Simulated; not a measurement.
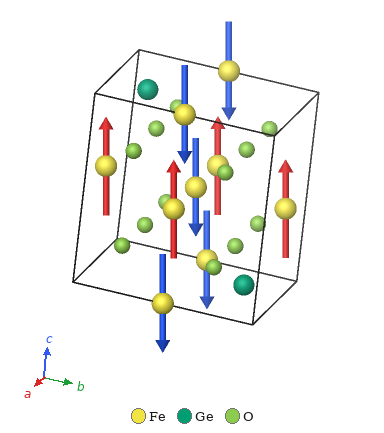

Spheres-only representation of a periodic structure, projected slightly off an axis. The box is the cell (the run's own, in a reduced setting); atoms on or close to its faces, edges and corners are drawn wherever they repeat. Arrows are the site magnetic moments above 0.25 μB (those induced on non-metal atoms are left out); longer means larger, and red and blue are up and down (without spin-orbit coupling the axis itself is arbitrary).

This is the lowest state found for Fe₂GeO₄. Method used: DFT, PAW plane waves, PBE+U. It ran with plane waves up to 420 eV, k-points about 0.26 Å⁻¹ apart, Fermi-Dirac smearing of 0.1 eV, U_eff = 5.69 eV on Fe d, collinear spins.

**Describe the spin arrangement.**

Antiferromagnetic (within this cell). Site moments: 2 Fe +3.4 μB and 2 Fe −3.4 μB. The net spin moment of the whole cell is 0.0 μB.

It goes back to a structure as deposited in the Crystallography Open Database, scaled to 102.7 % of the listed volume. The final geometry of a relaxation with the program, DFT, PAW plane waves, PBE+U is shown.

At this level of theory the cell isn't at rest (compressed, at 20 GPa), so its distances can differ from those at equilibrium, the more so the softer the solid, and its magnetic state may change on relaxation.

Timing: the run behind this (14 atoms in its input) took 9.3 min of wall time on 2 threads of Intel Xeon Platinum 8259CL (Skylake/Cascade Lake). The command was `dft run input.yaml --threads 2 --pin off --max-ram 4096MiB --backend cpu --events-out ev --progress --plain --runs-dir out`. The host was shared, and the program was a development build.
